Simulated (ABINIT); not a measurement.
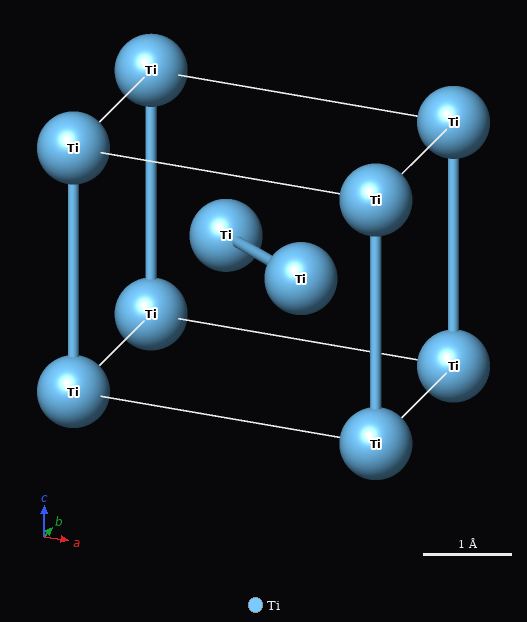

The input geometry (ball-and-stick view of the cell of the calculation, seen slightly off an axis).

**Run report: Ti, single-point calculation**

- system: Ti (3 atoms in the cell)
- method: Kohn-Sham DFT of a periodic cell, RPBE, SG15 NC PBE v1.2, no spin polarisation (ABINIT 10.8.3)

The structure derives from a Materials Project entry.

### Input file
```
# Pseudopotentials
pp_dirpath "./"
pseudos "Ti_ONCV_PBE-1.2.upf"

# Structure
acell 8.6310875383 8.6310875383 5.3408276316
rprim
     1.0000000000     0.0000000000     0.0000000000
    -0.5000000000     0.8660254038     0.0000000000
     0.0000000000     0.0000000000     1.0000000000
ntypat 1
znucl 22
natom 3
typat 1 1 1
xcart
     2.2836874155     1.3184875438     1.4131221350
    -0.0000000002     2.6369750881     1.4131221350
     0.0000000000     0.0000000000     0.0000000000 Angstrom

# Plane-wave basis
ecut 26.0

# k points
kptopt 1
ngkpt 7 7 9
nshiftk 1
shiftk 0.0 0.0 0.0

# Exchange and correlation
ixc 15

# Bands and occupations
nband 22
occopt 6
tsmear 0.1 eV

# SCF cycle
nstep 100
tolvrs 1.0e-13

# Output
iomode 3
prtwf 0
prtden 0
prteig 0
prtebands 0
enunit 2
```

Launched with:
```bash
abinit run.abi > log 2>&1
```

### Output
```
.Version 10.8.3 of ABINIT
 Symmetries : space group P6/m m m (#191); Bravais hP (primitive hexag.)
================================================================================
 Values of the parameters that define the memory need of the present run
     intxc =       0    ionmov =       0      iscf =       7    lmnmax =       6
     lnmax =       6     mgfft =      40  mpssoang =       3    mqgrid =    3001
     natom =       3  nloc_mem =       1    nspden =       1   nspinor =       1
    nsppol =       1      nsym =      24    n1xccc =       0    ntypat =       1
    occopt =       6   xclevel =       2
       mpw =        2198          nfft =       43200          nkpt =          40
================================================================================
================================================================================

--------------------------------------------------------------------------------
------------- Echo of variables that govern the present computation ------------
--------------------------------------------------------------------------------
 -outvars: echo values of preprocessed input variables --------
            acell      8.6310875383E+00  8.6310875383E+00  5.3408276316E+00 Bohr
              amu      4.78800000E+01
             ecut      2.60000000E+01 Hartree
           enunit           2
              ixc          15
         kptrlatt        7    0    0      0    7    0      0    0    9
          kptrlen      4.80674487E+01
            natom           3
            nband          22
            ngfft          40      40      27
             nkpt          40
            nstep         100
             nsym          24
           ntypat           1
           occopt           6
           prtden           0
        prtebands           0
           prteig           0
            prtwf           0
            rprim      1.0000000000E+00  0.0000000000E+00  0.0000000000E+00
                      -5.0000000000E-01  8.6602540380E-01  0.0000000000E+00
                       0.0000000000E+00  0.0000000000E+00  1.0000000000E+00
          spgroup         191
           tolvrs      1.00000000E-13
           tsmear      3.67493222E-03 Hartree
            typat      1  1  1
           xangst      2.2836874145E+00  1.3184875444E+00  1.4131221350E+00
                       7.8033186083E-10  2.6369750875E+00  1.4131221350E+00
                       7.8033168281E-10  1.3134130439E-09  9.5679697434E-10
            xcart      4.3155437706E+00  2.4915803593E+00  2.6704138176E+00
                       1.4746135043E-09  4.9831607162E+00  2.6704138176E+00
                       1.4746131679E-09  2.4819909432E-09  1.8080842396E-09
             xred      6.6666666700E-01  3.3333333367E-01  5.0000000034E-01
                       3.3333333367E-01  6.6666666700E-01  5.0000000034E-01
                       3.3687426922E-10  3.3205042419E-10  3.3854008485E-10
            znucl       22.00000

================================================================================

 chkinp: Checking input parameters for consistency.

================================================================================
== DATASET  1 ==================================================================

--- !DatasetInfo
iteration_state: {dtset: 1, }
dimensions: {natom: 3, nkpt: 40, mband: 22, nsppol: 1, nspinor: 1, nspden: 1, mpw: 2198, }
cutoff_energies: {ecut:  26.0, pawecutdg:  -1.0, }
electrons: {nelect:   3.60000000E+01, charge:   0.00000000E+00, occopt:   6.00000000E+00, tsmear:   3.67493222E-03, }
meta: {optdriver: 0, ionmov: 0, optcell: 0, iscf: 7, paral_kgb: 0, }
...

 Exchange-correlation functional for the present dataset will be:
  GGA: RPBE functional - ixc=15
  Hammer, L. B. Hansen, and J. K. Norskov, PRB 59, 7413 (1999)

 Real(R)+Recip(G) space primitive vectors, cartesian coordinates (Bohr,Bohr^-1):
 R(1)=  8.6310875  0.0000000  0.0000000  G(1)=  0.1158603  0.0668919  0.0000000
 R(2)= -4.3155438  7.4747411  0.0000000  G(2)=  0.0000000  0.1337839  0.0000000
 R(3)=  0.0000000  0.0000000  5.3408276  G(3)=  0.0000000  0.0000000  0.1872369
 Unit cell volume ucvol=  3.4456427E+02 bohr^3
 Angles (23,13,12)=  9.00000000E+01  9.00000000E+01  1.20000000E+02 degrees

 getcut: wavevector=  0.0000  0.0000  0.0000  ngfft=  40  40  27
         ecut(hartree)=     26.000   => boxcut(ratio)=   2.01903

--- Pseudopotential description ------------------------------------------------
- pspini: atom type   1  psp file is ./Ti_ONCV_PBE-1.2.upf
12 -101130 2 -1 602                           pspcod,pspxc,lmax,lloc,mmax
     nproj     2     2     2

   2.41307433E+03                                ecore*ucvol(ha*bohr**3)
--------------------------------------------------------------------------------

================================================================================

--- !BeginCycle
iteration_state: {dtset: 1, }
solver: {iscf: 7, nstep: 100, nline: 4, wfoptalg: 0, }
tolerances: {tolvrs: 1.00E-13, }
...

     iter   Etot(hartree)      deltaE(h)  residm     vres2
 ETOT  1  -173.01858874769    -1.730E+02 9.490E-02 5.663E+01
 ETOT  2  -173.07663522164    -5.805E-02 1.601E-02 2.448E+02
 ETOT  3  -173.03311600392     4.352E-02 8.467E-03 4.441E+02
 ETOT  4  -173.14272104080    -1.096E-01 7.007E-03 2.379E+01
 ETOT  5  -173.14860118628    -5.880E-03 2.787E-03 3.879E+00
 ETOT  6  -173.14944034952    -8.392E-04 1.329E-03 8.733E-01
 ETOT  7  -173.14968639694    -2.460E-04 1.884E-03 3.991E-05
 ETOT  8  -173.14969173683    -5.340E-06 6.299E-04 2.907E-04
 ETOT  9  -173.14969353028    -1.793E-06 1.160E-03 1.726E-04
 ETOT 10  -173.14969415480    -6.245E-07 6.047E-04 9.521E-06
 ETOT 11  -173.14969435846    -2.037E-07 9.766E-04 5.148E-06
 ETOT 12  -173.14969442726    -6.880E-08 4.900E-04 7.926E-07
 ETOT 13  -173.14969445080    -2.354E-08 6.520E-04 6.563E-08
 ETOT 14  -173.14969445826    -7.466E-09 2.989E-04 2.103E-07
 ETOT 15  -173.14969446082    -2.554E-09 3.566E-04 3.434E-08
 ETOT 16  -173.14969446157    -7.543E-10 1.560E-04 1.975E-08
 ETOT 17  -173.14969446180    -2.263E-10 1.767E-04 2.261E-09
 ETOT 18  -173.14969446186    -5.701E-11 9.450E-05 1.814E-10
 ETOT 19  -173.14969446186    -7.702E-12 1.002E-04 8.705E-10
 ETOT 20  -173.14969446186     1.251E-12 7.696E-05 7.906E-10
 ETOT 21  -173.14969446186     1.990E-12 8.104E-05 7.590E-10
 ETOT 22  -173.14969446186     2.899E-12 5.954E-05 6.164E-10
 ETOT 23  -173.14969446186     5.969E-13 6.257E-05 3.210E-11
 ETOT 24  -173.14969446186     4.263E-13 4.471E-05 2.806E-12
 ETOT 25  -173.14969446186    -2.274E-13 4.710E-05 1.262E-12
 ETOT 26  -173.14969446186     2.558E-13 3.319E-05 2.704E-12
 ETOT 27  -173.14969446186     1.990E-13 3.512E-05 3.954E-12
 ETOT 28  -173.14969446186     3.695E-13 2.463E-05 1.865E-12
 ETOT 29  -173.14969446186     2.558E-13 2.618E-05 9.842E-13
 ETOT 30  -173.14969446186     1.990E-13 1.837E-05 1.689E-12
 ETOT 31  -173.14969446186    -1.990E-13 2.334E-05 1.358E-12
 ETOT 32  -173.14969446186     2.842E-14 1.662E-05 5.427E-13
 ETOT 33  -173.14969446186    -1.108E-12 2.973E-05 4.913E-15

 At SCF step   33       vres2   =  4.91E-15 < tolvrs=  1.00E-13 =>converged.

 Cartesian components of stress tensor (hartree/bohr^3)
  sigma(1 1)= -1.44357487E-04  sigma(3 2)=  0.00000000E+00
  sigma(2 2)= -1.44357488E-04  sigma(3 1)=  0.00000000E+00
  sigma(3 3)= -1.30649499E-04  sigma(2 1)=  0.00000000E+00

--- !ResultsGS
iteration_state: {dtset: 1, }
comment   : Summary of ground state results
lattice_vectors:
- [  8.6310875,   0.0000000,   0.0000000, ]
- [ -4.3155438,   7.4747411,   0.0000000, ]
- [  0.0000000,   0.0000000,   5.3408276, ]
lattice_lengths: [   8.63109,    8.63109,    5.34083, ]
lattice_angles: [ 90.000,  90.000, 120.000, ] # degrees, (23, 13, 12)
lattice_volume:   3.4456427E+02
convergence: {deltae: -1.108E-12, res2:  4.913E-15, residm:  2.973E-05, diffor: null, }
etotal    :  -1.73149694E+02
entropy   :   0.00000000E+00
fermie    :   3.14291606E-01
cartesian_stress_tensor: # hartree/bohr^3
- [ -1.44357487E-04,   0.00000000E+00,   0.00000000E+00, ]
- [  0.00000000E+00,  -1.44357488E-04,   0.00000000E+00, ]
- [  0.00000000E+00,   0.00000000E+00,  -1.30649499E-04, ]
pressure_GPa:   4.1127E+00
xred      :
- [  6.6667E-01,   3.3333E-01,   5.0000E-01, Ti]
- [  3.3333E-01,   6.6667E-01,   5.0000E-01, Ti]
- [  3.3687E-10,   3.3205E-10,   3.3854E-10, Ti]
cartesian_forces: # hartree/bohr
- [  2.07980374E-29,  -3.60232575E-29,  -0.00000000E+00, ]
- [  2.07980374E-29,  -3.60232575E-29,  -0.00000000E+00, ]
- [ -4.15960748E-29,   7.20465150E-29,  -0.00000000E+00, ]
force_length_stats: {min:   4.15960748E-29, max:   8.31921497E-29, mean:   5.54614331E-29, }
...

 Integrated electronic density in atomic spheres:
 ------------------------------------------------
 Atom  Sphere_radius  Integrated_density
    1        2.00000          9.56587846
    2        2.00000          9.56587846
    3        2.00000          9.46109077
================================================================================

 ----iterations are completed or convergence reached----

 Mean square residual over all n,k,spin=   97.140E-09; max=  29.732E-06
 reduced coordinates (array xred) for    3 atoms
       0.666666667004      0.333333333665      0.500000000339
       0.333333333670      0.666666666999      0.500000000339
       0.000000000337      0.000000000332      0.000000000339
 rms dE/dt=  5.6766E-28; max dE/dt=  1.0771E-27; dE/dt below (all hartree)
    1      -0.000000000000      0.000000000000      0.000000000000
    2      -0.000000000000      0.000000000000      0.000000000000
    3       0.000000000000      0.000000000000      0.000000000000

 cartesian coordinates (angstrom) at end:
    1      2.28368741451967     1.31848754440447     1.41312213500000
    2      0.00000000078033     2.63697508749553     1.41312213500000
    3      0.00000000078033     0.00000000131341     0.00000000095680

 cartesian forces (hartree/bohr) at end:
    1      0.00000000000000    -0.00000000000000    -0.00000000000000
    2      0.00000000000000    -0.00000000000000    -0.00000000000000
    3     -0.00000000000000     0.00000000000000    -0.00000000000000
 frms,max,avg= 3.3963053E-29 7.2046515E-29   0.000E+00  0.000E+00  0.000E+00 h/b

 cartesian forces (eV/Angstrom) at end:
    1      0.00000000000000    -0.00000000000000    -0.00000000000000
    2      0.00000000000000    -0.00000000000000    -0.00000000000000
    3     -0.00000000000000     0.00000000000000    -0.00000000000000
 frms,max,avg= 1.7464504E-27 3.7047808E-27   0.000E+00  0.000E+00  0.000E+00 e/A
 length scales=  8.631087538300  8.631087538300  5.340827631600 bohr
              =  4.567374827479  4.567374827479  2.826244268086 angstroms
 Fermi (or HOMO) energy (hartree) =   0.31429   Average Vxc (hartree)=  -0.42322
 Eigenvalues (hartree) for nkpt=  40  k points:
 kpt#   1, nband= 22, wtk=  0.00227, kpt=  0.0000  0.0000  0.0000 (reduced coord)
  -1.77730   -1.76770   -1.76158   -0.90761   -0.90761   -0.90351   -0.90351   -0.89323
  -0.88595   -0.88296   -0.88160   -0.88160    0.09059    0.24259    0.28789    0.28789
   0.29099    0.29099    0.31400    0.33981    0.36201    0.36202
      occupation numbers for kpt#   1
   2.00000    2.00000    2.00000    2.00000    2.00000    2.00000    2.00000    2.00000
   2.00000    2.00000    2.00000    2.00000    2.00000    2.00000    2.00000    2.00000
   2.00000    2.00000    1.13253    0.00000    0.00000    0.00000
 prteigrs : prtvol=0 or 1, do not print more k-points.

 Fermi (or HOMO) energy (eV) =   8.55231   Average Vxc (eV)= -11.51640
 Eigenvalues (   eV  ) for nkpt=  40  k points:
 kpt#   1, nband= 22, wtk=  0.00227, kpt=  0.0000  0.0000  0.0000 (reduced coord)
 -48.36280  -48.10160  -47.93509  -24.69731  -24.69731  -24.58563  -24.58563  -24.30599
 -24.10804  -24.02668  -23.98954  -23.98954    2.46512    6.60109    7.83390    7.83390
   7.91830    7.91830    8.54445    9.24669    9.85088    9.85095
 prteigrs : prtvol=0 or 1, do not print more k-points.

--- !EnergyTerms
iteration_state     : {dtset: 1, }
comment             : Components of total free energy in Hartree
kinetic             :  6.59034068026008E+01
hartree             :  3.47735178099231E+01
xc                  : -2.15854322071397E+01
Ewald energy        : -1.28112254735951E+02
psp_core            :  7.00326343642813E+00
local_psp           : -1.14462208647540E+02
non_local_psp       : -1.66700345058310E+01
internal            : -1.73149742047509E+02
'-kT*entropy'       :  4.75856516197708E-05
total_energy        : -1.73149694461858E+02
total_energy_eV     : -4.71164321437521E+03
band_energy         : -2.37026776564226E+01
...

 Cartesian components of stress tensor (hartree/bohr^3)
  sigma(1 1)= -1.44357487E-04  sigma(3 2)=  0.00000000E+00
  sigma(2 2)= -1.44357488E-04  sigma(3 1)=  0.00000000E+00
  sigma(3 3)= -1.30649499E-04  sigma(2 1)=  0.00000000E+00

-Cartesian components of stress tensor (GPa)         [Pressure=  4.1127E+00 GPa]
- sigma(1 1)= -4.24714391E+00  sigma(3 2)=  0.00000000E+00
- sigma(2 2)= -4.24714393E+00  sigma(3 1)=  0.00000000E+00
- sigma(3 3)= -3.84384097E+00  sigma(2 1)=  0.00000000E+00

== END DATASET(S) ==============================================================
================================================================================

 -outvars: echo values of variables after computation  --------
            acell      8.6310875383E+00  8.6310875383E+00  5.3408276316E+00 Bohr
           etotal     -1.7314969446E+02
            fcart      2.0798037414E-29 -3.6023257498E-29 -0.0000000000E+00
                       2.0798037414E-29 -3.6023257498E-29 -0.0000000000E+00
                      -4.1596074828E-29  7.2046514996E-29 -0.0000000000E+00
            rprim      1.0000000000E+00  0.0000000000E+00  0.0000000000E+00
                      -5.0000000000E-01  8.6602540380E-01  0.0000000000E+00
                       0.0000000000E+00  0.0000000000E+00  1.0000000000E+00
           strten     -1.4435748725E-04 -1.4435748797E-04 -1.3064949896E-04
                       0.0000000000E+00  0.0000000000E+00  0.0000000000E+00
           xangst      2.2836874145E+00  1.3184875444E+00  1.4131221350E+00
                       7.8033186083E-10  2.6369750875E+00  1.4131221350E+00
                       7.8033168281E-10  1.3134130439E-09  9.5679697434E-10
             xred      6.6666666700E-01  3.3333333367E-01  5.0000000034E-01
                       3.3333333367E-01  6.6666666700E-01  5.0000000034E-01
                       3.3687426922E-10  3.3205042419E-10  3.3854008485E-10
 Calculation completed.
```

### Key numbers

| quantity | value |
| --- | --- |
| outcome | converged |
| space group (tolerance 0.01 Å) | P6/mmm (191) |
| electrons treated | 36 |
| free energy | −4711.6432 eV |
| Fermi energy | 8.552 eV |
| gap on the k-point mesh | none (metallic) |
| pressure | 4.11 GPa |
| largest force (length of the vector) | under 0.001 eV/Å |
| hardware | 1 thread of Arm Neoverse V2, 24 GiB of memory available, shared host |
| wall time | 2.1 min |
| peak memory | 0.09 GiB |
